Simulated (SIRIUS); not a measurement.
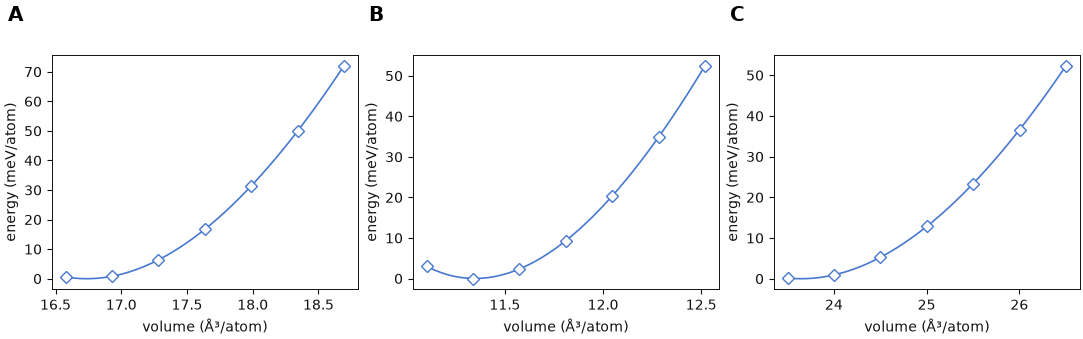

Each panel shows the energy against volume for one of these solids: Cu, Fm-3m (No. 225); Sc, P6_3/mmc (No. 194); Ti, P6_3/mmc (No. 194).

How it was computed, with SIRIUS 7.12.0: all-electron LAPW DFT, no spin polarisation; energies at scaled volumes of the given cell, shape and fractions fixed, counted from the fit's minimum, third-order Birch-Murnaghan fit. Level: WC.

**Match the panels to the solids.**

A is Ti (energy from 0.57 meV/atom to 71.98 meV/atom, V0 16.74 Å³/atom, B0 121 GPa); B is Cu (energy from −0.04 meV/atom to 52.45 meV/atom, V0 11.35 Å³/atom, B0 172 GPa); C is Sc (energy from 0.16 meV/atom to 52.31 meV/atom, V0 23.65 Å³/atom, B0 57.7 GPa).

For Sc, limits of the calculation: the atomic fractions, and in a volume scan the shape, are frozen while scaling, which makes layered, chain and framework solids too stiff.

For Ti, limits of the calculation: the atomic fractions, and in a volume scan the shape, are frozen while scaling, which makes layered, chain and framework solids too stiff.

Run times: 3 timed runs behind this (WC equation of state) took 2 to 4.9 min of wall time each, on one thread of Arm Neoverse V1 or Arm Neoverse V2. The hosts were shared, so the times are rough.
